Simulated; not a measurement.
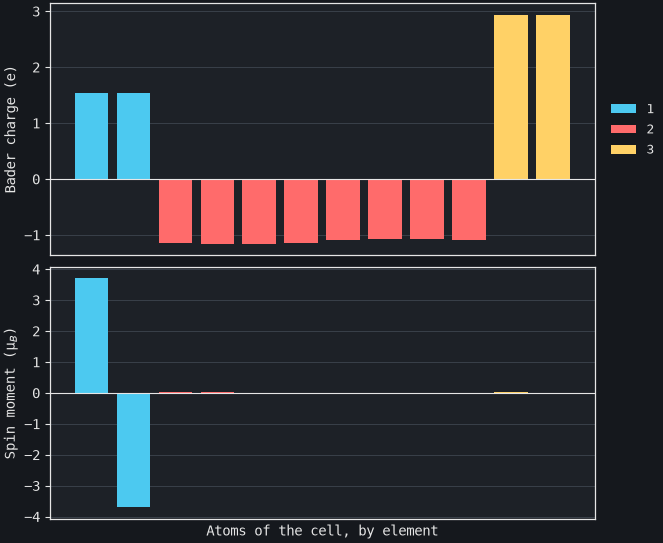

Bader charges of the atoms (positive: electrons lost), with their spin moments below.

System: FeWO₄, space group P2/c, 12 atoms in the cell, a database entry, rescaled.

Computed with an electronic-structure code: DFT with PBE, PAW plane waves, U = 7.23 eV, J = 0.48 eV on Fe d; U = 2.5 eV, J = 0.96 eV on W d, spin-polarised, 4×3×4 k mesh, 420 eV cutoff.

Which number is which element?

Answer. 1 is Fe; 2 is O; 3 is W. The Bader charges are W +2.94 e, Fe +1.55 e and O from −1.16 to −1.08 e.

The atoms aren't at rest in this cell (largest force 3.5 eV/Å), so the relaxed material can differ. The cell is at −5 GPa in this functional. Spin-orbit coupling is left out, which matters for W.

The run behind this (12 atoms in its input) took 2.1 min (wall time) on 2 threads (processor not recorded). The program was a development build.
